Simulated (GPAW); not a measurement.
System TiBr₂ (space group P-3m1, No. 164); source of the atomic positions: an entry of the Crystallography Open Database, as set up for an electronic-structure calculation.

```xyz
3
Lattice="3.6290 0.0000 0.0000 -1.8145 3.1428 0.0000 0.0000 0.0000 6.4920" Properties=species:S:1:pos:R:3 pbc="T T T"
Br    1.8145    1.0476    4.8690
Br    0.0000    2.0952    1.6230
Ti    0.0000    0.0000    0.0000
```

Describe how the polyhedra about Ti are linked (bonds: Br–Ti below 3 Å).

Ti: TiBr6 octahedron, sharing edges with six neighbours.

They form layers of edge-sharing octahedra parallel to (001).

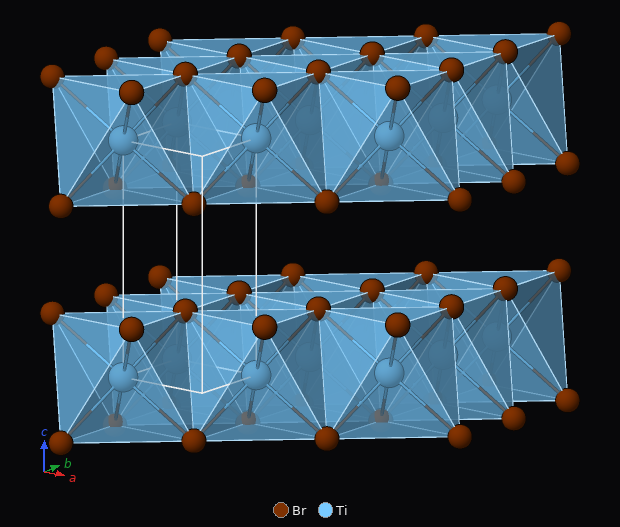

Polyhedra are drawn about Ti (bonds: Br–Ti below 3 Å); other atoms are plain spheres.

Time and hardware: a run of the PBE single point behind this (3 atoms in its input) needed 33 s of wall time on one thread of Arm Neoverse V2. The host was shared, so the time is rough.
